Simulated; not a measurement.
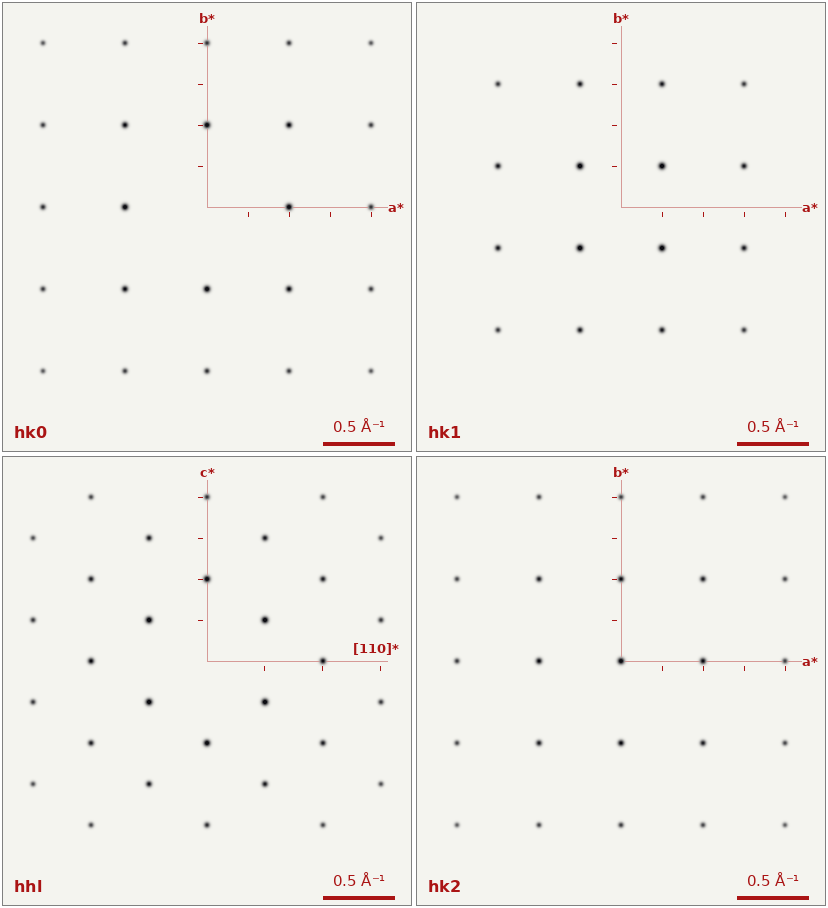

Four undistorted layers of reciprocal space, calculated for a single crystal (X-rays, kinematic |F|², B = 0.5 Å²). Tick marks count the reciprocal lattice steps of the conventional cell along each axis.

Read the reciprocal cell and give the direct cell.

a* = 0.290, b* = 0.290, c* = 0.290 Å⁻¹; the cell is cubic with a = 3.45 Å.

List the systematic absences.

Reflections are present only under these conditions. hkl: h + k = 2n, h + l = 2n; hk0: h = 2n, k = 2n; hhl: h + l = 2n; h00: h = 2n. The lattice is face-centred (F).

Which space groups fit?

The intensities have Laue symmetry m-3m (the hk0 layer shows 4mm, hk1 shows 4mm). With these conditions the candidates are F432 (No. 209), F-43m (No. 216), Fm-3m (No. 225). Diffraction geometry alone does not choose among them; the structure has Fm-3m. The compound is Ni. Structure: the input geometry of an electronic-structure calculation (not necessarily at equilibrium).

Time and hardware: the calculation behind this (2 atoms in its input) needed 11 s (wall time) on 2 threads of Arm Neoverse V1, with a peak memory of 0.42 GiB. The host was shared with other jobs. The program was a development build.
